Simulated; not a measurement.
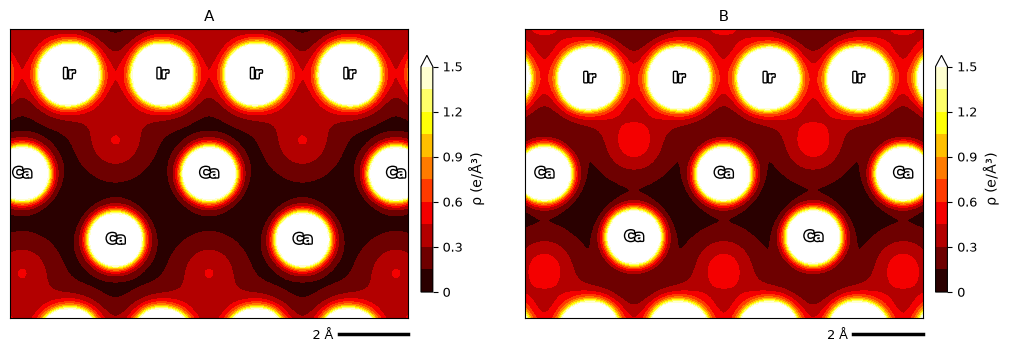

CaIr2. The valence pseudo-density of two cells that differ in size, on the (101̄) plane of each (indices in the axes of the calculation cell), at one length scale and on one colour scale; one has 16.2 and the other 18.3 Å³ an atom.

Space group Fd-3m; a cell that goes back to a database of computed crystals (as listed there, or changed since), not necessarily the ambient phase; computed without spin polarisation.

Computed with DFT r2SCAN, scalar-relativistic, plane waves, PAW.

Core electrons are frozen (PAW), and the valence fields are smoothed inside the atomic spheres.

The larger cell:

```cif
data_structure
_symmetry_space_group_name_H-M 'P 1'
_symmetry_Int_Tables_number 1
_cell_length_a 5.3752
_cell_length_b 5.3752
_cell_length_c 5.3752
_cell_angle_alpha 60.000
_cell_angle_beta 60.000
_cell_angle_gamma 60.000
_cell_volume 109.81
loop_
_atom_site_label
_atom_site_type_symbol
_atom_site_fract_x
_atom_site_fract_y
_atom_site_fract_z
_atom_site_occupancy
Ca1 Ca 0.25000 0.25000 0.25000 1
Ca2 Ca 0.00000 0.00000 0.00000 1
Ir1 Ir 0.62500 0.62500 0.62500 1
Ir2 Ir 0.12500 0.62500 0.62500 1
Ir3 Ir 0.62500 0.12500 0.62500 1
Ir4 Ir 0.62500 0.62500 0.12500 1
```

The smaller cell: a = 5.158 Å, b = 5.158 Å, c = 5.158 Å, α = 60.00°, β = 60.00°, γ = 60.00°.

Q: Which is the denser cell? Describe the effect of the change.

A: Panel B is the smaller cell, by 12 % in volume. From the larger cell to the smaller, the shortest Ca–Ca contact goes from 3.29 to 3.16 Å, and the density at its midpoint from 0.05 to 0.06 e/Å³; Ca–Ir goes from 3.15 to 3.02 Å, and the density at its midpoint from 0.16 to 0.2 e/Å³; Ir–Ir goes from 2.69 to 2.58 Å, and the density at its midpoint from 0.45 to 0.55 e/Å³; the pressure goes from −5 to 21 GPa.

Cost: of two timed runs behind this (r2SCAN single point; inputs of 6 atoms), the shorter took 15 s of wall time and the longer 21 s, on 2 threads of Arm Neoverse V1 or Intel Xeon at 2.5 GHz (Skylake/Cascade Lake). Launch command: `dft run input.yaml --threads 2 --pin off --max-ram 5120MiB --backend cpu --events-out ev --progress --plain --runs-dir out`. The hosts were shared with other jobs. The program was a development build.
